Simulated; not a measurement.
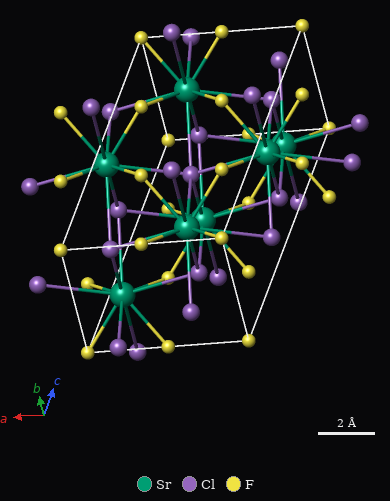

Starting frame of a dynamics run of an 18-atom cell of SrClF (set up in P4/nmm). A ball-and-stick model of the simulation cell, seen from a free direction. Bonds to atoms that aren't drawn are left out.

Theory: DFT PBEsol, scalar-relativistic, plane waves, PAW.

Input file:
```yaml
crystal:
  lattice:
    - [-4.1801943842, 4.1801943842, 0.0]
    - [0.0, 0.0, -7.0494618158]
    - [-4.1801943842, -8.3603887684, 0.0]
  atoms:
    - { symbol: Sr, position: [0.0, 0.7985, 0.5] }
    - { symbol: Sr, position: [0.3333333333, 0.7985, 0.1666666667] }
    - { symbol: Sr, position: [0.6666666667, 0.7985, 0.8333333333] }
    - { symbol: Sr, position: [0.5, 0.2015, 0.5] }
    - { symbol: Sr, position: [0.8333333333, 0.2015, 0.1666666667] }
    - { symbol: Sr, position: [0.1666666667, 0.2015, 0.8333333333] }
    - { symbol: Cl, position: [0.0, 0.3571, 0.5] }
    - { symbol: Cl, position: [0.3333333333, 0.3571, 0.1666666667] }
    - { symbol: Cl, position: [0.6666666667, 0.3571, 0.8333333333] }
    - { symbol: Cl, position: [0.5, 0.6429, 0.5] }
    - { symbol: Cl, position: [0.8333333333, 0.6429, 0.1666666667] }
    - { symbol: Cl, position: [0.1666666667, 0.6429, 0.8333333333] }
    - { symbol: F, position: [0.3333333333, 0.0, 0.6666666667] }
    - { symbol: F, position: [0.6666666667, 0.0, 0.3333333333] }
    - { symbol: F, position: [0.0, 0.0, 0.0] }
    - { symbol: F, position: [0.1666666667, 0.0, 0.3333333333] }
    - { symbol: F, position: [0.5, 0.0, 0.0] }
    - { symbol: F, position: [0.8333333333, 0.0, 0.6666666667] }
basis:
  ecutwfc: 420
kpoints:
  mp_grid: { grid: [2, 2, 2], shift: [0.5, 0.5, 0.5] }
hamiltonian:
  xc: pbesol
scf:
  occupations: { method: fermi_dirac, width: 0.1034 }
  lower_state_search: "off"
  convergence: { dr2_threshold: 1.0e-07 }
output:
  forces: true
  stress: true
md:
  timestep: 2.0
  n_steps: 28
  ensemble: nve
  temperature: 1200.0
  initial_velocities: maxwell_boltzmann
  seed: 53953
```

Launched with:
```bash
dft run input.yaml --threads 4 --pin off --max-ram 5120MiB --backend cpu --events-out ev --progress --plain --runs-dir out
```

What does the trajectory do?

Answer. Over the second half the temperature averages 387 K (spread ±54 K). The potential energy in the second half lies on average 99.4 meV per atom above the first frame. The mean pressure there is −0.9 GPa. Root-mean-square distances from the starting positions over the second half, with the common drift of all atoms taken out: F 0.28 Å, Cl 0.26 Å, Sr 0.20 Å. The run lasts only 56 fs, too short to tell vibration from diffusion.

Along the run (each row but the first and the last is the mean over the interval that it begins):

| time (fs) | potential energy (meV/atom) | T (K) | p (GPa) |
| --- | --- | --- | --- |
| 0.0 | 0.0 | 1200 | -2.5 |
| 8.0 | 21.3 | 1026 | -2.3 |
| 16.0 | 53.7 | 761 | -1.8 |
| 24.0 | 86.5 | 493 | -1.4 |
| 32.0 | 105.0 | 341 | -1.0 |
| 40.0 | 104.6 | 344 | -0.8 |
| 48.0 | 94.3 | 428 | -0.8 |
| 56.0 | 87.7 | 482 | -0.7 |

The paths of the atoms, magnified 2 times:

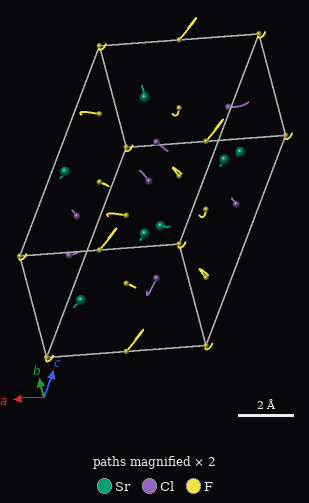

Timing: the PBEsol dynamics run behind this (18 atoms in its input) took 2.3 min (wall time) on 4 threads of Arm Neoverse N1, with a peak memory of 0.97 GiB. The host was shared, and the program was a development build.
